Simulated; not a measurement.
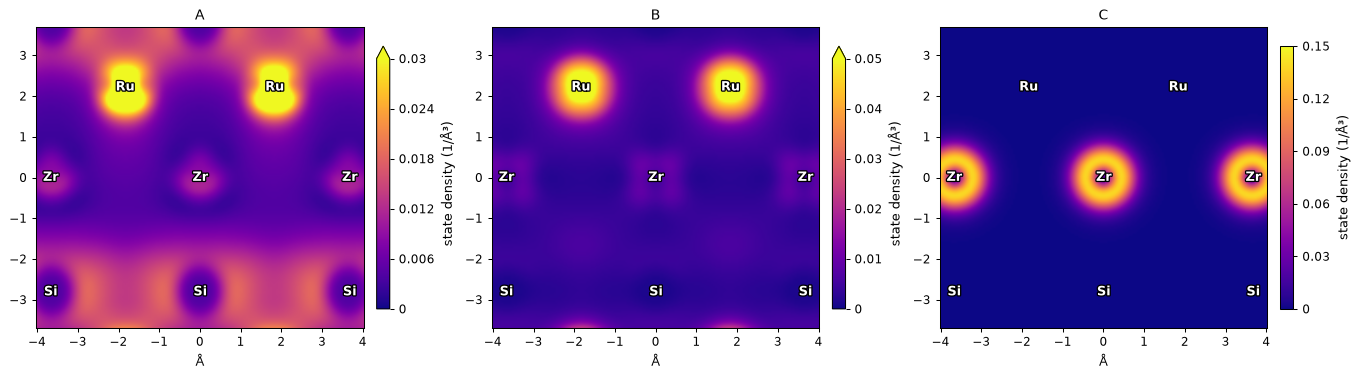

ZrSiRu: densities of the states in three energy windows, on the (11̄0) plane of the conventional cell.

Space group P-62m; not relaxed (largest force 0.5 eV/Å); the calculation finds a residual pressure of about 3 GPa at this fixed cell.

Method: DFT PBE, scalar-relativistic, plane waves, PAW.

In a PAW calculation such maps are meaningful between the atoms, not at the nuclei.

Match the panels to the energy ranges (zero at the Fermi level): −27.12 to −26.69 eV, −5.9 to −3.9 eV and −3.9 to −2.0 eV.

Answer. Panel A: −5.9 to −3.9 eV, the lower third of the occupied valence band, mainly Ru 4d (40 %), Si 3p (30 %) and Zr 4d (15 %).
Panel B: −3.9 to −2.0 eV, the middle third of the occupied valence band, mainly Ru 4d (55 %), Zr 4d (20 %) and Si 3p (20 %).
Panel C: −27.12 to −26.69 eV, a separate group of bands (semicore or deep states), mainly Zr 4p (over 95 %).
The characters are Löwdin shares on a minimal set of atomic orbitals.

Run time: 61 s on 2 threads of Arm Neoverse N1, with other jobs on the host, peak memory 0.62 GiB.
